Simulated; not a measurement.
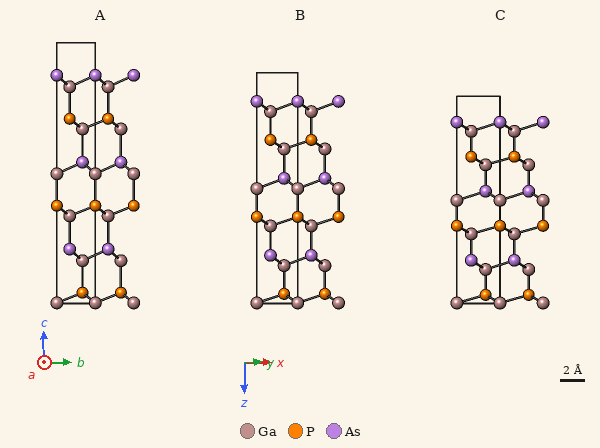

A scan of crystalline Ga$_{2}$AsP (R3m): the ratio of the cell's length along z to its lengths across, counted as 1 for the reference, is changed at fixed volume (a c/a path), with the atoms kept at their fractional coordinates. x, y and z are the Cartesian axes of the input. Style: ball-and-stick. Shown: the conventional cell (3 times the calculation's cell), repeated 2 × 2 × 1 with one cell outlined, along the a axis. Lengths and directions refer to the drawn axes.

Computed with DFT LDA, scalar-relativistic, plane waves, PAW. (plane-wave cutoff 420 eV; k-point mesh 12 × 12 × 12; occupations gaussian; smearing width 0.05 eV; no spin polarisation). Energies (free energies at the smearing named) are counted from the cell as listed in its source, which wasn't relaxed.

Rank the frames from lowest to highest energy.

Answer. Lowest first: B (the relative ratio 1.00, 0.0 meV/atom), A (the relative ratio 1.20, 197.8 meV/atom), C (the relative ratio 0.85, 217.3 meV/atom). Over the whole scan: the lowest computed point lies at the relative ratio 1.00 (0.0 meV/atom). The unrelaxed reference is under a pressure of −2.5 GPa. The distortion keeps the space group R3m. At the relative ratio 1.20 the cell of the drawing goes a 3.930 → 3.698 Å, b 3.930 → 3.698 Å, c 19.252 → 21.740 Å. The band gap on the mesh, 0.80 eV in the reference, closes at 1.20.

Run times: 6 of the runs behind this (LDA single point; inputs of 4 atoms) took 87 s to 1.7 min of wall time each (median 97 s), on one thread of AMD EPYC (Zen 3). Launch command: `dft run input.yaml --threads 1 --pin off --max-ram 2560MiB --backend cpu --events-out ev --progress --plain --runs-dir out`. The hosts were shared, and the program was a development build.
